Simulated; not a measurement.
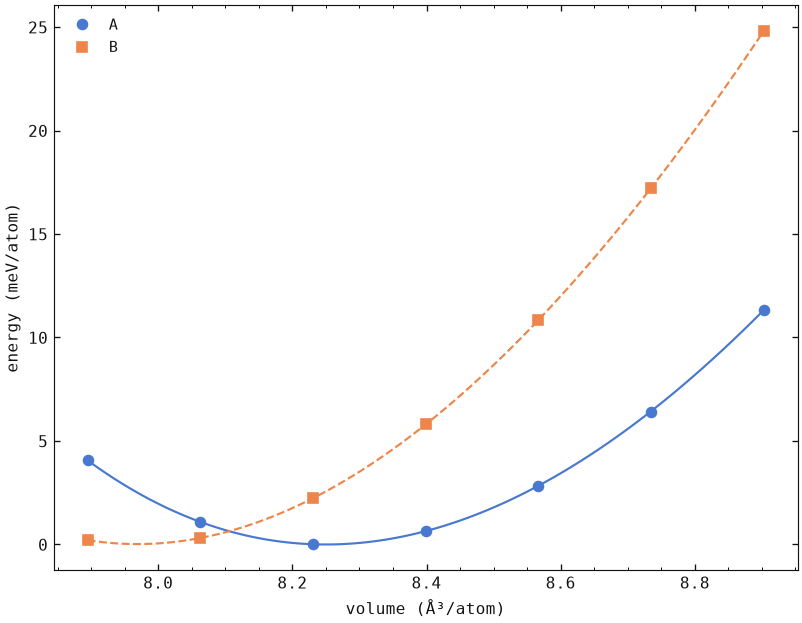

The figure compares two calculations of the energy against volume, each curve from its own zero. The first is for Li₂O, space group Fm-3m (No. 225).

The cell holds 3 atoms.

How it was computed, with an electronic-structure code: plane-wave DFT, no spin polarisation; energies at scaled volumes of the given cell, shape and fractions fixed, counted from the fit's minimum, third-order Birch-Murnaghan fit. Level: r2SCAN.

k mesh 10×10×10; occupations Fermi–Dirac; smearing width 0.05 eV; potentials built-in PAW; wave cutoff 500 eV; density cutoff 2000 eV.

In the second, the level changes from r2SCAN to PBE. The second calculation uses wave cutoff 420.0 eV.

Which of A and B is the second calculation, and what did the change do?

Answer. A. The equilibrium volume rises from 7.97 to 8.25 Å³/atom (+3.5 %) and the bulk modulus falls from 87.1 to 79.4 GPa (−8.8 %).

V0 and the bulk modulus come from third-order Birch–Murnaghan fits.

Run times: 16 timed runs behind this (inputs of 3 atoms) took 1.1 to 13 s of wall time each (median 1.6 s), on one thread of Intel Xeon at 2.3 GHz. The hosts were shared, so the times are rough. The program was a development build.
